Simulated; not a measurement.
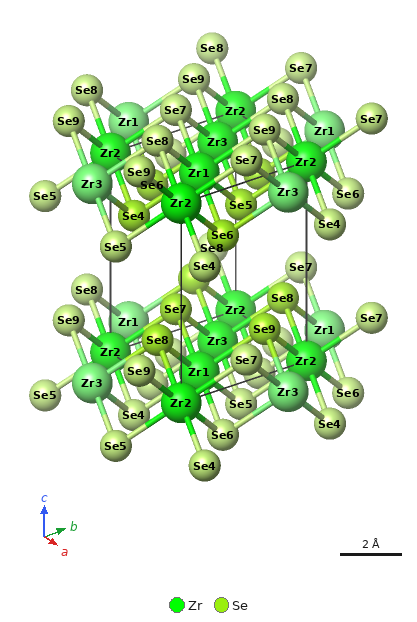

The structure (ball-and-stick view of the cell of the calculation, seen slightly off an axis; neighbours outside the cell are drawn fainter; atoms are numbered from 1 in the order of the input). Near neighbours in the crystal (not all of them lie inside the picture): Zr has 6 Se at 2.70 Å; Se has 3 Zr at 2.70 Å.

## Two runs on ZrSe₂

System: ZrSe₂ (9 atoms in the cell).
Method of run 1: DFT PBE, scalar-relativistic, plane waves, PAW, no spin polarisation.

The structure derives from a Materials Project entry. Text and figures count atoms from 1; the logs count them from 0 in places.

## The input, run 1
```yaml
crystal:
  lattice:
    - [5.6976345945, 3.2895308669, 0.0]
    - [-5.6976345945, 3.2895308669, 0.0]
    - [0.0, 0.0, 6.8664070953]
  atoms:
    - { symbol: Zr, position: [0.6666666667, 0.3333333333, 0.0] }
    - { symbol: Zr, position: [0.0, 0.0, 0.0] }
    - { symbol: Zr, position: [0.3333333333, 0.6666666667, 0.0] }
    - { symbol: Se, position: [0.3333333333, 0.0, 0.7694467692] }
    - { symbol: Se, position: [0.6666666667, 0.6666666667, 0.7694467692] }
    - { symbol: Se, position: [0.0, 0.3333333333, 0.7694467692] }
    - { symbol: Se, position: [0.3333333333, 0.3333333333, 0.2305532308] }
    - { symbol: Se, position: [0.6666666667, 0.0, 0.2305532308] }
    - { symbol: Se, position: [0.0, 0.6666666667, 0.2305532308] }
basis:
  ecutwfc: 420
kpoints:
  mp_grid: { grid: [6, 6, 6] }
  band_path: { path: [VBM, CBM], npoints: 2 }
hamiltonian:
  xc: pbe
scf:
  occupations: { method: gaussian, width: 0.1 }
output:
  forces: true
  stress: true
  eigenvalues: true
checkpoint:
  read: start.run
  write: ck
  compress: false
  write_wavefunctions: false
  write_every: 100000
```

Command:
```bash
dft run input.yaml --threads 2 --pin off --max-ram 5120MiB --backend cpu --events-out ev --progress --plain --runs-dir out
```

Hardware: 2 threads of Arm Neoverse V1, 24 GiB of memory available, shared host.

## Output, shortened to warnings, some set-up lines, iterations and results (run 1)
```
Basis set: ecut = 420 eV, 4991 PW (Γ), exchange–correlation on 90×90×96 points (8 copies of the dense FFT grid, shifted against one another)
Symmetry: 36 space group operations
k-points: 34 of 216
Initial density: read from a saved state, or passed on in memory by an earlier SCF of this step, an earlier step, the calling program or the single point that the run made first
[...]
SCF iter   1: F=—  HF=-45378.224696 eV  |F-HF|=—  |Δ(HF+E_count)|=         —  Δρ=1.88e-7  dr2=2.12e-10  ethr=1.25e-8  ⟨swp⟩=3.2  Hψ=18233  notcnv=0
SCF iter   2: F=-45378.224696 eV  HF=-45378.224696 eV  |F-HF|=1.24e-10  |Δ(HF+E_count)|=   4.47e-9  Δρ=1.22e-7  dr2=6.61e-11  ethr=1.00e-12  ⟨swp⟩=7.2  Hψ=10113  notcnv=0
SCF 1 converged in 2 iterations: F = -45378.224696 eV  dr2 = 6.61e-11
NSCF: frozen V_eff on 34 k-points
NSCF: frozen V_eff on 34 k-points
NSCF: frozen V_eff on 34 k-points
NSCF: frozen V_eff on 34 k-points
NSCF: frozen V_eff on 34 k-points
NSCF: frozen V_eff on 5 k-points
NSCF: frozen V_eff on 10 k-points
NSCF: frozen V_eff on 20 k-points
NSCF: frozen V_eff on 17 k-points
NSCF: frozen V_eff on 12 k-points
NSCF: frozen V_eff on 11 k-points
NSCF: frozen V_eff on 8 k-points
NSCF: frozen V_eff on 3 k-points
NSCF: frozen V_eff on 11 k-points
NSCF: frozen V_eff on 8 k-points
NSCF: frozen V_eff on 3 k-points
NSCF: frozen V_eff on 11 k-points
NSCF: frozen V_eff on 8 k-points
NSCF: frozen V_eff on 3 k-points
NSCF: frozen V_eff on 3 k-points
SCF converged after 2 iterations
Free energy (F): -45378.224696 eV
Harris-Foulkes:  -45378.224696 eV  (|F-HF|=1.24e-10)
Internal energy: -45378.224660 eV  (E = F + TS)
E sigma→0 (E₀):  -45378.224678 eV
Entropy (-TS):   -0.000036 eV (-0.004 meV/atom)
Fermi energy:    7.457006 eV
--- Per-component energies (eV) ---
  E_band       = -2874.825865
  E_kinetic    = 1707.193638
  E_local      = -19645.974529  (includes V_loc(G=0)·N_el)
  E_nonlocal   = -3342.214968
  E_hartree    = 9245.636071
  E_xc         = -1112.065126
  E_vxc        = -1163.837808  (∫ρ·V_xc dr)
  E_paw        = -20325.921210  (= ΣΔE_a)
  E_vpaw       = 1078.738933  (= ΣTr[D̂ρ^β])
  E_aug_tail   = -0.003507  (compensation charges beyond the density's cutoff)
  E_ewald      = -11904.875030
  E_smearing   = -0.000036  (= −TS)
  E_closure    = 0.000000  (closes the sum)
  Σ components = -45378.224696   (vs F -45378.224696, Δ=0.00e0)
--- Forces (eV/Å), atoms counted from 1 ---
  atom   1  Zr     0.00000000     0.00000000     0.00000000
  atom   2  Zr    -0.00000000     0.00000000     0.00000000
  atom   3  Zr     0.00000000     0.00000000     0.00000000
  atom   4  Se    -0.00000000    -0.00000000    -0.00136343
  atom   5  Se    -0.00000000    -0.00000000    -0.00136343
  atom   6  Se     0.00000000    -0.00000000    -0.00136343
  atom   7  Se    -0.00000000     0.00000000     0.00136343
  atom   8  Se    -0.00000000     0.00000000     0.00136343
  atom   9  Se    -0.00000000     0.00000000     0.00136343
  max |Σ_I F_I| component: 3.85e-18 eV/Å
--- Stress (GPa, compression-positive) ---
       -0.002450       0.000000       0.000000
        0.000000      -0.002450       0.000000
        0.000000       0.000000       0.020337
  P = ⅓ Tr σ = 0.0051 GPa (0.051 kbar)
```

For run 2 the input was changed thus:
```diff
-  ecutwfc: 420
+  ecutwfc: "700 eV"
-  band_path: { path: [VBM, CBM], npoints: 2 }
+  hubbard: { sites: [{ species: Zr, l: d, u_eff: 8.0 }], double_counting: fll }
-checkpoint:
-  read: start.run
-  write: ck
-  compress: false
-  write_wavefunctions: false
-  write_every: 100000
```

How does run 2 compare with run 1?

The total energies belong to different models, so their difference says nothing on which is more stable or more accurate. The gap on the mesh goes from 0.41 to 2.34 eV. The pressure goes from 0.01 to 6.87 GPa. The largest force goes from 0.001 to 0.584 eV/Å. The plane waves at Γ go from 4991 to 10871.

## Output, shortened to warnings, some set-up lines, iterations and results (run 2)
```
Basis set: ecut = 700 eV, 10871 PW (Γ), exchange–correlation on 120×120×120 points (8 copies of the dense FFT grid, shifted against one another)
Symmetry: 36 space group operations
k-points: 34 of 216
Initial density: superposition of atomic densities (chi_scale 0.1, normalization cell, long waves of neutral atoms under a Hubbard term (reshape's long-wave potential 0.14 eV rms, cloud 2.95 Å wide))
[...]
SCF iter   1: F=—  HF=-45357.780657 eV  |F-HF|=—  |Δ(HF+E_count)|=         —  Δρ=4.05e-2  dr2=9.02e0  ethr=3.10e-3  ⟨swp⟩=6.0  Hψ=10537  notcnv=0  defer=1
SCF iter   2: F=—  HF=-45357.162347 eV  |F-HF|=—  |Δ(HF+E_count)|=   6.18e-1  Δρ=2.31e-2  dr2=1.94e0  ethr=3.10e-3  ⟨swp⟩=2.1  Hψ=3921  notcnv=0  defer=208
SCF iter   3: F=—  HF=-45357.573406 eV  |F-HF|=—  |Δ(HF+E_count)|=   4.11e-1  Δρ=7.11e-3  dr2=1.48e-1  ethr=1.47e-3  ⟨swp⟩=3.4  Hψ=5716  notcnv=0  defer=241
SCF iter   4: F=—  HF=-45357.669737 eV  |F-HF|=—  |Δ(HF+E_count)|=   9.63e-2  Δρ=2.13e-3  dr2=1.53e-2  ethr=1.12e-4  ⟨swp⟩=3.0  Hψ=6028  notcnv=0  defer=217
SCF iter   5: F=—  HF=-45357.669523 eV  |F-HF|=—  |Δ(HF+E_count)|=   2.14e-4  Δρ=8.23e-4  dr2=1.91e-3  ethr=1.16e-5  ⟨swp⟩=2.1  Hψ=4782  notcnv=0  defer=216
SCF iter   6: F=—  HF=-45357.669552 eV  |F-HF|=—  |Δ(HF+E_count)|=   2.96e-5  Δρ=3.74e-4  dr2=5.63e-4  ethr=1.45e-6  ⟨swp⟩=2.1  Hψ=4687  notcnv=0  defer=215
SCF iter   7: F=—  HF=-45357.670145 eV  |F-HF|=—  |Δ(HF+E_count)|=   5.93e-4  Δρ=1.01e-4  dr2=5.28e-5  ethr=4.27e-7  ⟨swp⟩=2.0  Hψ=3363  notcnv=0  defer=214
SCF iter   8: F=—  HF=-45357.670010 eV  |F-HF|=—  |Δ(HF+E_count)|=   1.35e-4  Δρ=2.59e-5  dr2=3.83e-6  ethr=4.00e-8  ⟨swp⟩=2.2  Hψ=3509  notcnv=0  defer=211
SCF iter   9: F=—  HF=-45357.670021 eV  |F-HF|=—  |Δ(HF+E_count)|=   1.13e-5  Δρ=5.71e-6  dr2=1.76e-7  ethr=2.90e-9  ⟨swp⟩=2.4  Hψ=3382  notcnv=0  defer=211
SCF iter  10: F=-45357.670022 eV  HF=-45357.670022 eV  |F-HF|=6.72e-9  |Δ(HF+E_count)|=   2.83e-7  Δρ=1.14e-6  dr2=5.02e-9  ethr=7.58e-11  ⟨swp⟩=11.5  Hψ=11368  notcnv=0
SCF 1 converged in 10 iterations: F = -45357.670022 eV  dr2 = 5.02e-9
SCF converged after 10 iterations
Free energy (F): -45357.670022 eV
Harris-Foulkes:  -45357.670022 eV  (|F-HF|=6.72e-9)
Internal energy: -45357.670022 eV  (E = F + TS)
E sigma→0 (E₀):  -45357.670022 eV
Fermi energy:    8.635282 eV
--- Per-component energies (eV) ---
  E_band       = -2851.127959
  E_kinetic    = 1714.239213
  E_local      = -19652.978510  (includes V_loc(G=0)·N_el)
  E_nonlocal   = -3349.625697
  E_hartree    = 9255.652725
  E_xc         = -1116.885823
  E_vxc        = -1169.671198  (∫ρ·V_xc dr)
  E_hubbard    = 17.869492  (on-site DFT+U / exact-exchange correction)
  E_vhub       = 9.181049  (the Hubbard potential's part of the band-sum identity)
  E_paw        = -20321.066028  (= ΣΔE_a)
  E_vpaw       = 1086.422670  (= ΣTr[D̂ρ^β])
  E_aug_tail   = -0.000363  (compensation charges beyond the density's cutoff)
  E_ewald      = -11904.875030
  E_smearing   = -0.000000  (= −TS)
  E_closure    = 0.000000  (closes the sum)
  Σ components = -45357.670022   (vs F -45357.670022, Δ=0.00e0)
--- Forces (eV/Å), atoms counted from 1 ---
  atom   1  Zr    -0.00000000    -0.00000000    -0.00000000
  atom   2  Zr     0.00000000     0.00000000     0.00000000
  atom   3  Zr     0.00000000     0.00000000     0.00000000
  atom   4  Se    -0.00000000    -0.00000000    -0.58401769
  atom   5  Se    -0.00000000    -0.00000000    -0.58401769
  atom   6  Se    -0.00000000     0.00000000    -0.58401769
  atom   7  Se     0.00000000     0.00000000     0.58401769
  atom   8  Se     0.00000000     0.00000000     0.58401769
  atom   9  Se     0.00000000     0.00000000     0.58401769
  max |Σ_I F_I| component: 1.11e-16 eV/Å
--- Stress (GPa, compression-positive) ---
        8.453697       0.000000       0.000000
        0.000000       8.453697       0.000000
        0.000000       0.000000       3.698834
  P = ⅓ Tr σ = 6.8687 GPa (68.687 kbar)
Occupation matrices written to [file]
```

## The two runs side by side

| quantity | run 1 | run 2 |
| --- | --- | --- |
| outcome | converged | converged |
| free energy per atom (eV) | −5042.0250 | −5039.7411 |
| gap on the mesh (eV) | 0.41 | 2.34 |
| pressure (GPa) | 0.01 | 6.87 |
| largest force (eV/Å) | 0.001 | 0.584 |
| irreducible k-points | 34 | 34 |
| plane waves at Γ | 4991 | 10871 |
| wall time (shared host) | 82 s | 60 s |
